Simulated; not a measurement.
## Run report: AlN, geometry relaxation

The run: geometry relaxation of AlN (2 atoms in the cell). Method and program: DFT PBEsol, scalar-relativistic, plane waves, PAW, no spin polarisation.

The structure derives from a Materials Project entry.

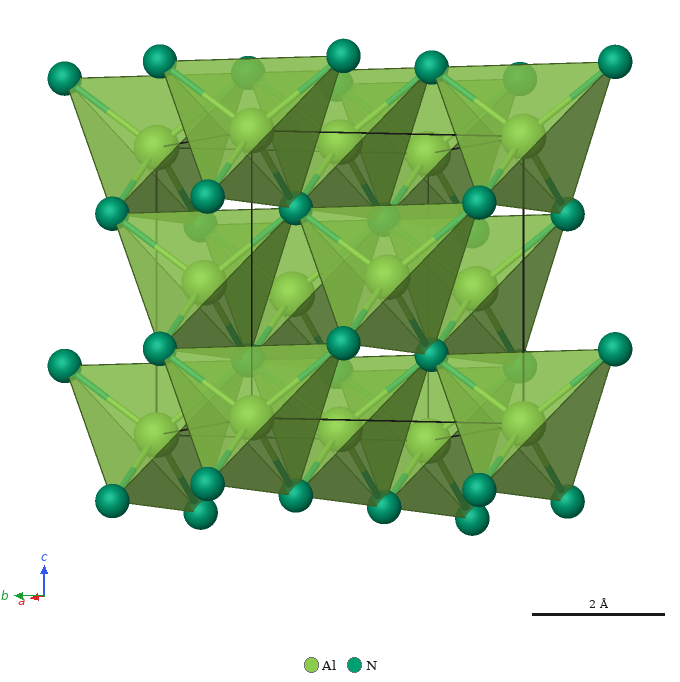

Fig. 1: The starting structure (polyhedral view of the cell 4 times as large as that of the calculation, set on its symmetry axes, seen at an oblique angle; polyhedra are completed across the faces of the cell).

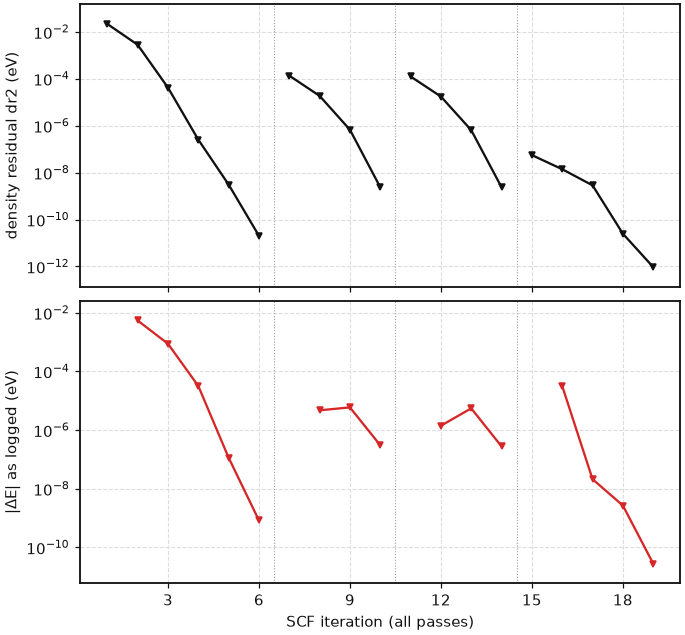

Fig. 2: Convergence of the self-consistent field: density residual dr2 and size of the energy change against the SCF iteration. The dotted lines part the SCF passes of the relaxation: geometry steps, rejected trials and re-solves on a re-selected basis. The passes take 6, 4, 4 and 5 iterations.

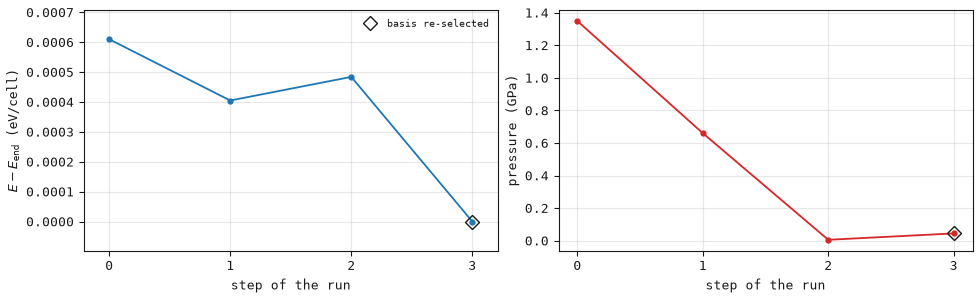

Fig. 3: Progress of the relaxation, step by step (the first geometry is step 0 here and step 1 in the log). Over 2 geometry steps the energy falls by 0.1 meV per cell of the calculation. All forces vanish by symmetry, so only the cell relaxes. The pressure goes from 1.35 to 0.04 GPa. No atom moves by more than 0.005 Å relative to the cell. A last SCF at the same geometry on a re-selected plane-wave basis shifts the energy by −0.5 meV per cell of the calculation.

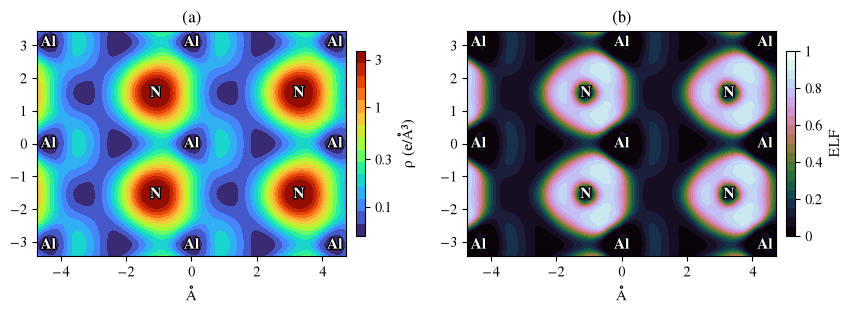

Fig. 4: (a) valence charge density (pseudo); (b) electron localisation function on the (011) plane of the conventional cell. The section cuts through Al and N sites. Away from the nuclei the density in this plane falls to 0.05 e/Å³ at its lowest. The fields are those of the smooth PAW valence density.

The input that produced these results follows, with the program's output.

Input file:
```yaml
crystal:
  lattice:
    - [0.0, 2.1839935596, 2.1839935596]
    - [2.1839935596, 0.0, 2.1839935596]
    - [2.1839935596, 2.1839935596, 0.0]
  atoms:
    - { symbol: Al, position: [0.0, 0.0, 0.0] }
    - { symbol: "N", position: [0.75, 0.75, 0.75] }
basis:
  ecutwfc: 420
kpoints:
  mp_grid: { grid: [10, 10, 10] }
hamiltonian:
  xc: pbesol
scf:
  occupations: { method: gaussian, width: 0.02 }
output:
  forces: true
  stress: true
  eigenvalues: true
  write_density: true
  write_potential: true
  elf: true
  volumetric_format: npy
relax:
  adjacent_minimum: "off"
  f_tol: 0.005
  max_steps: 80
  cell: { stress_tol: 0.05 }
```

Launched with:
```bash
dft run input.yaml --threads 1 --pin off --max-ram 3072MiB --backend cpu --events-out ev --progress --plain --runs-dir out
```

The program's output:
```
Engine: dft, x86_64-unknown-linux-gnu
Pseudopotentials: kind: paw
Pseudopotential: Al, paw, valence charge 3, recommended cutoff 420 eV (normal), Al.paw
Pseudopotential: N, paw, valence charge 5, recommended cutoff 420 eV (normal), N.paw
Functional definition: PBEsol
  exchange = pbesol_x
  correlation = pbesol_c
Crystal: 2 atoms, lattice volume = 20.835 Å³
Basis set: ecut = 420 eV, 411 PW (Γ), exchange–correlation on 48×48×48 points (8 copies of the dense FFT grid, shifted against one another)
Bands: 8, of which v1, the nominal top of the filled ones, is band 4 counted from 1 (3 counted from 0)
Symmetry: 24 space group operations
Space group: F-43m (ITA 216), of the structure as read, at distance tolerance 2.8e-5 Å
k-points: 47 of 1000 (time reversal used)
Non-local potential: Al, projectors of the file, l = 0: 2, l = 1: 2, l = 2: 1
Non-local potential: N, projectors of the file, l = 0: 2, l = 1: 2, l = 2: 1
PAW form: soft (Blöchl's): semilocal exchange-correlation on the pseudo side does not see the compensation charge
PAW frozen core: Al, regenerated for the run's functional, and the local potential with it (the file was generated under x = pbe(κ = 0.804, μ = 0.2195149727645171), c = pbe(β = 0.06672455060314922))
PAW frozen core: N, regenerated for the run's functional, and the local potential with it (the file was generated under x = pbe(κ = 0.804, μ = 0.2195149727645171), c = pbe(β = 0.06672455060314922))
PAW one-centre angular grid: Al, 110 points (default); XC on 64 Gauss nodes
PAW one-centre angular grid: N, 110 points (default); XC on 64 Gauss nodes
Initial density: superposition of atomic densities (neutral atoms: chi_scale 0, normalization atom), corrected by the library's trained network
Initial wavefunctions: pseudopotential atomic-orbital guess
Functional: x = pbesol(κ = 0.804, μ = 0.12345679012345678), c = pbesol(β = 0.046)
SCF iter   1: F=—  HF=-905.919482 eV  |F-HF|=—  |Δ(HF+E_count)|=         —  Δρ=9.91e-3  dr2=2.19e-2  ethr=1.77e-3  ⟨swp⟩=4.9  Hψ=2779  notcnv=0
preconditioner: auto → none  [insulator: Δε(μ)=3.050 eV  Ē_g=15.238 eV  σ=0.020 eV  W_gap=1.00  n_scr=0 (ndim 8)  ℏωp=23.0 eV  f_vac=0.000  D(μ)=0.00/eV (n_scr^D=0)  ε∞_Penn≈3.3]
SCF iter   2: F=—  HF=-905.914007 eV  |F-HF|=—  |Δ(HF+E_count)|=   5.47e-3  Δρ=4.20e-3  dr2=2.84e-3  ethr=2.74e-4  ⟨swp⟩=2.6  Hψ=1030  notcnv=0
SCF iter   3: F=—  HF=-905.913127 eV  |F-HF|=—  |Δ(HF+E_count)|=   8.80e-4  Δρ=6.14e-4  dr2=4.23e-5  ethr=3.55e-5  ⟨swp⟩=2.4  Hψ=696  notcnv=0
SCF iter   4: F=—  HF=-905.913159 eV  |F-HF|=—  |Δ(HF+E_count)|=   3.21e-5  Δρ=5.96e-5  dr2=2.56e-7  ethr=5.29e-7  ⟨swp⟩=1.7  Hψ=475  notcnv=0
iter 5 did not close the SCF: its close was put off for the readings that it lacked (scf_convergence_deferred on its scf_iter line)
SCF iter   5: F=-905.913159 eV  HF=-905.913159 eV  |F-HF|=1.59e-10  |Δ(HF+E_count)|=   1.15e-7  Δρ=5.71e-6  dr2=3.11e-9  ethr=3.20e-9  ⟨swp⟩=2.1  Hψ=559  notcnv=0
SCF iter   6: F=-905.913159 eV  HF=-905.913159 eV  |F-HF|=1.25e-11  |Δ(HF+E_count)|=  8.35e-10  Δρ=4.87e-7  dr2=2.04e-11  ethr=3.89e-11  ⟨swp⟩=4.0  Hψ=1647  notcnv=0
SCF 1 converged in 6 iterations: F = -905.913159 eV  dr2 = 2.04e-11
  greatest PAW one-centre occupation: 0.786 electrons in one spin orbital (limit 2), on the N atom at site 1 (counted from 0), in its partial waves of l = 0
relax step   1: F+E_penalty+E_count = -905.91315922 eV  Δ(F+E_penalty+E_count) = +0.000e0 eV  max|allowed force component| = 1.804e-16 eV/Å  Δτ_max = 0.0000 Å  P = +1.349 GPa  Ω = 20.835 Å³  (6 SCF iters, dr2 threshold 1.00e-7 eV, accepted)
Crystal: 2 atoms, lattice volume = 20.903 Å³
Initial density: handed on by an earlier stage of this run
Initial wavefunctions: those handed on with the density
iter 1 solved again at ethr=1.69e-6 eV; its pass at ethr=3.10e-3 eV (dr2=1.36e-4 eV) is discarded
SCF iter   1: F=—  HF=-905.913375 eV  |F-HF|=—  |Δ(HF+E_count)|=         —  Δρ=7.56e-4  dr2=1.37e-4  ethr=1.69e-6  ⟨swp⟩=1.0  Hψ=2990  notcnv=0
preconditioner: auto → none  [insulator: Δε(μ)=3.183 eV  Ē_g=15.269 eV  σ=0.020 eV  W_gap=1.00  n_scr=0 (ndim 8)  ℏωp=23.0 eV  f_vac=0.000  D(μ)=0.00/eV (n_scr^D=0)  ε∞_Penn≈3.3]
SCF iter   2: F=—  HF=-905.913370 eV  |F-HF|=—  |Δ(HF+E_count)|=   4.73e-6  Δρ=3.56e-4  dr2=1.88e-5  ethr=1.69e-6  ⟨swp⟩=2.3  Hψ=543  notcnv=0
SCF iter   3: F=—  HF=-905.913364 eV  |F-HF|=—  |Δ(HF+E_count)|=   5.95e-6  Δρ=6.85e-5  dr2=6.76e-7  ethr=2.35e-7  ⟨swp⟩=2.5  Hψ=540  notcnv=0
SCF iter   4: F=-905.913364 eV  HF=-905.913364 eV  |F-HF|=8.59e-10  |Δ(HF+E_count)|=   3.05e-7  Δρ=4.99e-6  dr2=2.40e-9  ethr=2.50e-9  ⟨swp⟩=8.3  Hψ=2592  notcnv=0
SCF 2 converged in 4 iterations: F = -905.913364 eV  dr2 = 2.40e-9
relax step   2: F+E_penalty+E_count = -905.91336390 eV  Δ(F+E_penalty+E_count) = -2.047e-4 eV  max|allowed force component| = 1.180e-16 eV/Å  Δτ_max = 0.0000 Å  P = +0.660 GPa  Ω = 20.903 Å³  energy of the carried Pulay correction = -2.241e-4 eV  (4 SCF iters, dr2 threshold 2.00e-7 eV, accepted)
Crystal: 2 atoms, lattice volume = 20.969 Å³
iter 1 solved again at ethr=1.56e-6 eV; its pass at ethr=3.10e-3 eV (dr2=1.25e-4 eV) is discarded
SCF iter   1: F=—  HF=-905.913292 eV  |F-HF|=—  |Δ(HF+E_count)|=         —  Δρ=7.23e-4  dr2=1.26e-4  ethr=1.56e-6  ⟨swp⟩=1.0  Hψ=2988  notcnv=0
preconditioner: auto → none  [insulator: Δε(μ)=3.182 eV  Ē_g=15.238 eV  σ=0.020 eV  W_gap=1.00  n_scr=0 (ndim 8)  ℏωp=22.9 eV  f_vac=0.000  D(μ)=0.00/eV (n_scr^D=0)  ε∞_Penn≈3.3]
SCF iter   2: F=—  HF=-905.913291 eV  |F-HF|=—  |Δ(HF+E_count)|=   1.41e-6  Δρ=3.44e-4  dr2=1.76e-5  ethr=1.56e-6  ⟨swp⟩=2.3  Hψ=543  notcnv=0
SCF iter   3: F=—  HF=-905.913286 eV  |F-HF|=—  |Δ(HF+E_count)|=   5.52e-6  Δρ=6.68e-5  dr2=6.47e-7  ethr=2.20e-7  ⟨swp⟩=2.6  Hψ=543  notcnv=0
SCF iter   4: F=-905.913285 eV  HF=-905.913285 eV  |F-HF|=8.66e-10  |Δ(HF+E_count)|=   2.77e-7  Δρ=4.96e-6  dr2=2.38e-9  ethr=2.50e-9  ⟨swp⟩=8.4  Hψ=2596  notcnv=0
SCF 3 converged in 4 iterations: F = -905.913285 eV  dr2 = 2.38e-9
  greatest PAW one-centre occupation: 0.785 electrons in one spin orbital (limit 2), on the N atom at site 1 (counted from 0), in its partial waves of l = 0
relax step   3: F+E_penalty+E_count = -905.91328528 eV  Δ(F+E_penalty+E_count) = +7.862e-5 eV  max|allowed force component| = 1.180e-16 eV/Å  Δτ_max = 0.0000 Å  P = +0.006 GPa  Ω = 20.969 Å³  energy of the carried Pulay correction = -4.397e-4 eV  (4 SCF iters, dr2 threshold 2.00e-7 eV, accepted)
Initial wavefunctions: pseudopotential atomic-orbital guess (no wavefunctions were taken with the density)
iter 1 solved again at ethr=6.54e-8 eV; its pass at ethr=3.10e-3 eV (dr2=5.23e-6 eV) is discarded
SCF iter   1: F=—  HF=-905.913737 eV  |F-HF|=—  |Δ(HF+E_count)|=         —  Δρ=4.10e-5  dr2=5.60e-8  ethr=6.54e-8  ⟨swp⟩=3.1  Hψ=3817  notcnv=0
preconditioner: auto → none  [insulator: Δε(μ)=3.193 eV  Ē_g=15.243 eV  σ=0.020 eV  W_gap=1.00  n_scr=0 (ndim 8)  ℏωp=22.9 eV  f_vac=0.000  D(μ)=0.00/eV (n_scr^D=0)  ε∞_Penn≈3.3]
SCF iter   2: F=—  HF=-905.913769 eV  |F-HF|=—  |Δ(HF+E_count)|=   3.17e-5  Δρ=1.92e-5  dr2=1.40e-8  ethr=7.00e-10  ⟨swp⟩=2.0  Hψ=564  notcnv=0
SCF iter   3: F=—  HF=-905.913769 eV  |F-HF|=—  |Δ(HF+E_count)|=   2.12e-8  Δρ=7.54e-6  dr2=2.88e-9  ethr=1.75e-10  ⟨swp⟩=2.4  Hψ=561  notcnv=0
SCF iter   4: F=—  HF=-905.913769 eV  |F-HF|=—  |Δ(HF+E_count)|=   2.68e-9  Δρ=6.54e-7  dr2=2.49e-11  ethr=3.60e-11  ⟨swp⟩=2.0  Hψ=545  notcnv=0
SCF iter   5: F=-905.913769 eV  HF=-905.913769 eV  |F-HF|=5.68e-13  |Δ(HF+E_count)|=  2.80e-11  Δρ=9.39e-8  dr2=9.43e-13  ethr=1.00e-12  ⟨swp⟩=5.0  Hψ=1224  notcnv=0
SCF 4 converged in 5 iterations: F = -905.913769 eV  dr2 = 9.43e-13
relax step   4: F+E_penalty+E_count = -905.91376857 eV  Δ(F+E_penalty+E_count) = -4.833e-4 eV  max|allowed force component| = 1.295e-16 eV/Å  Δτ_max = 0.0000 Å  P = +0.045 GPa  Ω = 20.969 Å³  stress off target by 4.46e-2 GPa  SCF on the basis re-selected at this cell (its energy is not comparable with the rows above)  (5 SCF iters)
basis re-selected at this cell: Δ(F+E_penalty+E_count) = -4.833e-4 eV, ΔP = +0.039 GPa vs the last step (what re-selecting the basis moved, of the pressure what is left beyond the Pulay correction that the steps carried, after the strain that the cell walked since its last selection, with what the two solves' SCF thresholds leave and, on support functions, any second-order correction that the steps lacked; it is no measure of the basis error at this ecutwfc). This SCF's stress stands 4.46e-2 GPa from its target on what of the cell is left free (relax.cell.stress_tol is 5.00e-2 GPa) and its largest allowed force component is 1.30e-16 eV/Å (relax.f_tol is 5.00e-3 eV/Å): within both
SCF converged after 5 iterations
Free energy (F): -905.913769 eV
Harris-Foulkes:  -905.913769 eV  (|F-HF|=5.68e-13)
Internal energy: -905.913769 eV  (E = F + TS)
E sigma→0 (E₀):  -905.913769 eV
Fermi energy:    8.401696 eV
--- Per-component energies (eV) ---
  E_band       = 14.094857
  E_kinetic    = 158.544584
  E_local      = -222.254577  (includes V_loc(G=0)·N_el)
  E_nonlocal   = 55.685518
  E_hartree    = 76.382801
  E_xc         = -100.609487
  E_vxc        = -107.355343  (∫ρ·V_xc dr)
  E_paw        = -577.741625  (= ΣΔE_a)
  E_vpaw       = -23.291008  (= ΣTr[D̂ρ^β])
  E_aug_tail   = 0.000095  (compensation charges beyond the density's cutoff)
  E_ewald      = -295.968316
  E_core_change = 0.047238  (= ΣΔE_core)
  E_smearing   = -0.000000  (= −TS)
  E_closure    = 0.000000  (closes the sum)
  Σ components = -905.913769   (vs F -905.913769, Δ=0.00e0)
--- Forces (eV/Å), atoms counted from 1 ---
  atom   1  Al     0.00000000     0.00000000     0.00000000
  atom   2  N      0.00000000    -0.00000000    -0.00000000
  max |Σ_I F_I| component: 4.39e-17 eV/Å
--- Stress (GPa, compression-positive) ---
        0.044620       0.000000       0.000000
        0.000000       0.044620       0.000000
       -0.000000       0.000000       0.044620
  P = ⅓ Tr σ = 0.0446 GPa (0.446 kbar)
--- Band table (eV; the first three rows and the last of 47) ---
  k-point 0: bands = ["-8.1068", "6.8054", "6.8054", "6.8054", "10.8660", "19.2109", "19.2109", "19.2109"]
  k-point 1: bands = ["-7.9600", "5.9849", "6.7537", "6.7537", "11.5340", "18.8215", "19.3433", "19.3433"]
  k-point 2: bands = ["-7.5420", "4.3740", "6.6245", "6.6245", "12.6570", "18.0211", "19.2695", "19.2695"]
  k-point 46: bands = ["-5.3549", "2.7130", "3.6916", "4.1611", "12.4102", "17.4900", "19.0138", "19.2777"]
--- Relaxed structure (3 steps of the walk, 3 accepted, 1 SCFs on fresh bases) ---
  F+E_penalty+E_count = -905.91376857 eV   max|allowed force component| = 1.295e-16 eV/Å   (the final SCF, on the basis selected at the relaxed cell)
  cell:  # Å, volume = 20.9690 Å³
    - [3.0572232197373547e-34, 2.18868108536401, 2.18868108536401]
    - [2.18868108536401, 1.2117431615729827e-33, 2.18868108536401]
    - [2.18868108536401, 2.18868108536401, 1.332758247354253e-33]
  atoms:
    - { symbol: Al, position: [2.921090546599942e-34, -2.149481722969769e-34, -3.435496429020058e-34] }
    - { symbol: N, position: [0.75, 0.75, 0.75] }
```

Trajectory as extended XYZ (Å, eV, eV/Å), 4 frames, from step=1 to step=4:
```
2
Lattice="0.0000 2.1840 2.1840 2.1840 0.0000 2.1840 2.1840 2.1840 0.0000" Properties=species:S:1:pos:R:3:forces:R:3 step=1 energy=-905.91316 pressure_GPa=1.35
Al    0.0000    0.0000    0.0000    0.0000   0.0000   0.0000
N     3.2760    3.2760    3.2760    0.0000   0.0000   0.0000
2
Lattice="0.0000 2.1864 2.1864 2.1864 0.0000 2.1864 2.1864 2.1864 0.0000" Properties=species:S:1:pos:R:3:forces:R:3 step=2 energy=-905.91336 pressure_GPa=0.66
Al    0.0000    0.0000    0.0000    0.0000   0.0000   0.0000
N     3.2796    3.2796    3.2796    0.0000   0.0000   0.0000
2
Lattice="0.0000 2.1887 2.1887 2.1887 0.0000 2.1887 2.1887 2.1887 0.0000" Properties=species:S:1:pos:R:3:forces:R:3 step=3 energy=-905.91328 pressure_GPa=0.01
Al    0.0000    0.0000    0.0000    0.0000   0.0000   0.0000
N     3.2830    3.2830    3.2830    0.0000   0.0000   0.0000
2
Lattice="0.0000 2.1887 2.1887 2.1887 0.0000 2.1887 2.1887 2.1887 0.0000" Properties=species:S:1:pos:R:3:forces:R:3 step=4 energy=-905.91377 pressure_GPa=0.04
Al    0.0000    0.0000    0.0000    0.0000   0.0000   0.0000
N     3.2830    3.2830    3.2830    0.0000   0.0000   0.0000
```

Summary:

| quantity | value |
| --- | --- |
| outcome | converged |
| space group (tolerance 0.01 Å) | F-43m (216) |
| electrons treated | 8 |
| free energy | −905.9138 eV |
| Fermi energy | 8.402 eV |
| gap on the k-point mesh | 3.19 eV |
| pressure | 0.04 GPa |
| final volume | 20.97 Å³ |
| largest force (length of the vector) at the end | under 0.001 eV/Å |
| final cell | a = 3.095 Å, b = 3.095 Å, c = 3.095 Å, α = 60.00°, β = 60.00°, γ = 60.00° |
| hardware | 1 thread of AMD EPYC (Zen 3), 32 GiB of memory available, shared host |
| wall time | 4.4 s |
| peak memory | 0.33 GiB |
